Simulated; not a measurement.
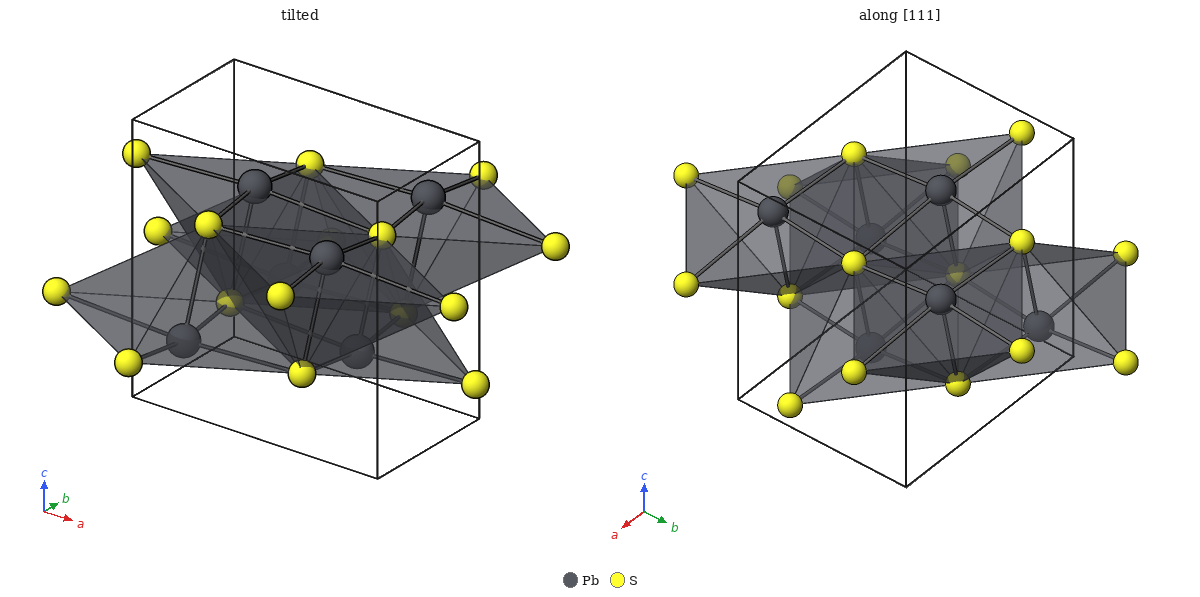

Drawn in the polyhedral manner and seen slightly off an axis and along [111]. Lines trace the edges of the conventional unit cell. Some atoms of the next cells are drawn as well.

State composition, symmetry and coordination.

- This is PbS.
- Space group: C2/m (No. 12). Lattice: base-centred monoclinic.
- It has 8 atoms to the cell (4 Pb, 4 S).
- The polyhedra are PbS5 square pyramids; they share corners and edges.
- Each Pb has five S in a distorted square pyramidal arrangement. Each S has five Pb in a distorted square pyramidal arrangement.
- The contacts within bonding distance build PbS layers parallel to (001).

Its origin is a structure as deposited in the Crystallography Open Database. The structure drawn was relaxed with DFT, PBE-D3(BJ), plane waves, PAW.

The PBE-D3(BJ) relaxation behind this (4 atoms in its input) needed 45 s of wall time on 2 threads of Intel Xeon 6975P-C (Granite Rapids), with a peak memory of 0.53 GiB. The host was shared, and the program was a development build.
